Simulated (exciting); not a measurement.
## MgTl: 7 runs along one coordinate

System: MgTl (Pm-3m, 2 atoms in the cell).
Method: Kohn-Sham DFT of a periodic cell, PBEsol, all-electron LAPW+lo, shipped species files, no spin polarisation (exciting sodium).

The 7 runs differ only in the geometry, by an even scaling of the cell at fixed fractional positions. The structure derives from an entry of the Crystallography Open Database.

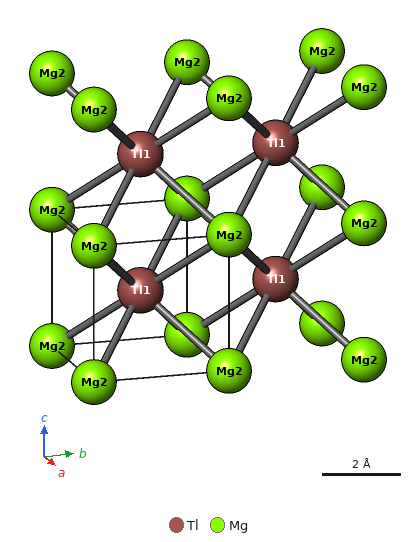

Figure 1. The structure of run 4 (ball-and-stick view of the cell of the calculation, repeated 1 × 2 × 2, seen slightly off an axis; atoms are numbered from 1 in the order of the input). An atom can appear more than once, as a periodic image.

### Input of run 4
```
<input>
  <title>MgTl</title>
  <structure speciespath="./" tshift="false">
    <crystal scale="1">
      <basevect>6.855926380142 0.000000000000 0.000000000000</basevect>
      <basevect>0.000000000000 6.855926380142 0.000000000000</basevect>
      <basevect>0.000000000000 0.000000000000 6.855926380142</basevect>
    </crystal>
    <species speciesfile="Tl.xml" rmt="2.3">
      <atom coord="0.500000000000 0.500000000000 0.500000000000"/>
    </species>
    <species speciesfile="Mg.xml" rmt="2">
      <atom coord="0.000000000000 0.000000000000 0.000000000000"/>
    </species>
  </structure>
  <groundstate do="fromscratch" ngridk="7 7 7" rgkmax="7.8" gmaxvr="14" lmaxapw="10" lmaxmat="10" lmaxvr="8" xctype="GGA_PBE_SOL" stype="Fermi Dirac" swidth="0.00183747" nempty="10" ValenceRelativity="iora*" epsengy="1e-05" epspot="1e-05" maxscl="60" tforce="true" outputlevel="normal"/>
</input>
```

Command:
```bash
OMP_NUM_THREADS=1 exciting_smp
```

Lattice vectors (Å) and fractional positions of run 4:
```
   3.628000    0.000000    0.000000
   0.000000    3.628000    0.000000
   0.000000    0.000000    3.628000
Tl  0.500000  0.500000  0.500000
Mg  0.000000  0.000000  0.000000
```

Run 5 has the same physical settings and fractional positions; its lattice vectors (Å) are:
```
   3.652027    0.000000    0.000000
   0.000000    3.652027    0.000000
   0.000000    0.000000    3.652027
```

### Results, with one run withheld

```csv
run,volume per atom (Å³),"free energy per atom, from the lowest run given (meV)"
1,22.444,5.38
2,22.922,1.68
3,23.399,0.00
4,23.877,1.93
5,24.354,?
6,24.832,11.33
7,25.309,18.95
```

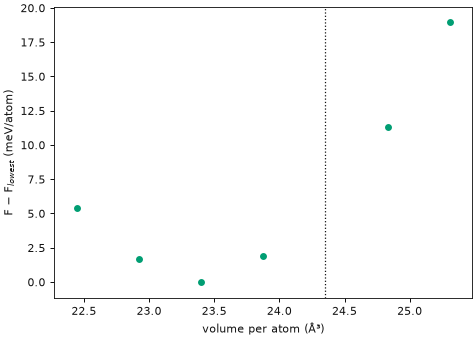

Figure 2. Free energy per atom of the runs given; the dotted line marks run 5.

Estimate the energy of run 5 from the others.

A cubic polynomial in V^(−2/3) (the Birch–Murnaghan form), fitted to the 6 runs given, misses them by at most 0.32 meV per atom. With x = V^(−2/3) − 0.12099 Å⁻², it reads F = 1.2051 − 1286.6 x + 4.62e+05 x² + 1.0664e+06 x³ (meV per atom). At run 5 it gives 5.52 meV per atom, and the run itself gives 5.39. The fit has its minimum at 23.359 Å³ per atom, where V d²F/dV² gives 42.6 GPa: the bulk modulus at this level, since symmetry fixes the shape and the positions.

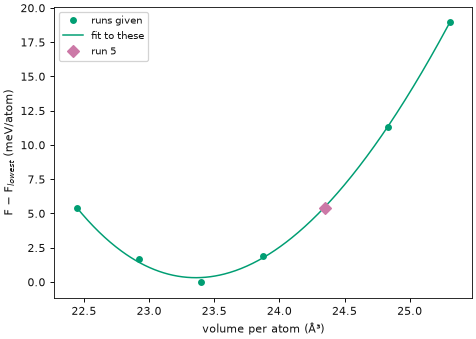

Figure 3. The fit and the withheld run.

### Some lines of the output (run 5)
```
[...]
 DOS at Fermi energy (states/Ha/cell)       :         8.87977594
 Absolute change in total energy   (target) :  0.188145E-05  ( 0.100000E-04)
 Total energy                               :    -20482.98676228
 DOS at Fermi energy (states/Ha/cell)       :         8.87979022
 Absolute change in total energy   (target) :  0.179095E-04  ( 0.100000E-04)
 Total energy                               :    -20482.98677165
 Fermi energy                               :         0.21914362
 DOS at Fermi energy (states/Ha/cell)       :         8.87979448
 Absolute change in total energy   (target) :  0.937140E-05  ( 0.100000E-04)
 Total energy                               :    -20482.98677096
 DOS at Fermi energy (states/Ha/cell)       :         8.87979742
 Absolute change in total energy   (target) :  0.683787E-06  ( 0.100000E-04)
 Total energy                               :    -20482.98676984
 DOS at Fermi energy (states/Ha/cell)       :         8.87979709
```

Notes: Spin–orbit coupling is left out, which matters for Tl.

Wall times with 2 atoms in the input: PBEsol equation of state (6 runs), 57 to 87 s each; PBEsol single point, 81 s. They ran on one thread of Arm Neoverse V2. The times give a sense of scale, and aren't a controlled comparison. The hosts were shared, so the times are rough.
